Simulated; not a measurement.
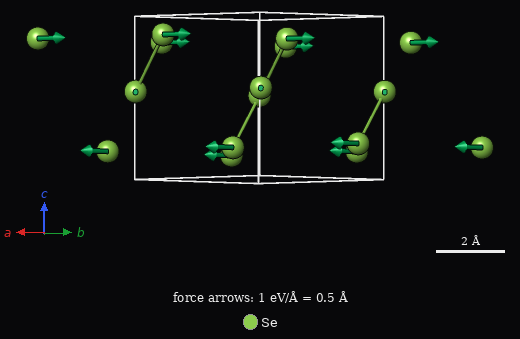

A changed version of crystalline Se (set up in P3_221), with the computed forces as green arrows. Besides, all lengths are scaled by −2.0 % (volume −6.0 %). The picture is a ball-and-stick view of the cell of the calculation, repeated 2 × 2 × 1 with one cell outlined, seen from a free direction.

Method: DFT, PBE, PAW with the program's default frozen-core files, scalar-relativistic. Set-up: plane-wave cutoff 420 eV; k-point mesh 8 × 8 × 6; occupations fermi dirac; smearing width 0.03 eV; no spin polarisation.

### Describe the distortion and the response.

The atoms keep their fractional coordinates. No relaxation follows. Among the bonded contacts that change: Se–Se 2.324 → 2.277 Å. The space group stays P3_221 (No. 154). It costs 79.7 meV per atom. Pressure: 5.5 GPa before, 10.4 GPa after. The principal stresses (compression positive) are 14.3 GPa along c and 8.5 GPa across it. The largest forces, 2 eV/Å, act on 3 Se atoms of the calculation's cell. The gap on the k-mesh goes from 1.11 to 1.18 eV.

Cost: of two timed runs behind this (inputs of 3 atoms), the shorter took 4.7 s of wall time and the longer 33 s, on one thread of Intel Xeon 6975P-C (Granite Rapids). The hosts were shared, and the program was a development build.
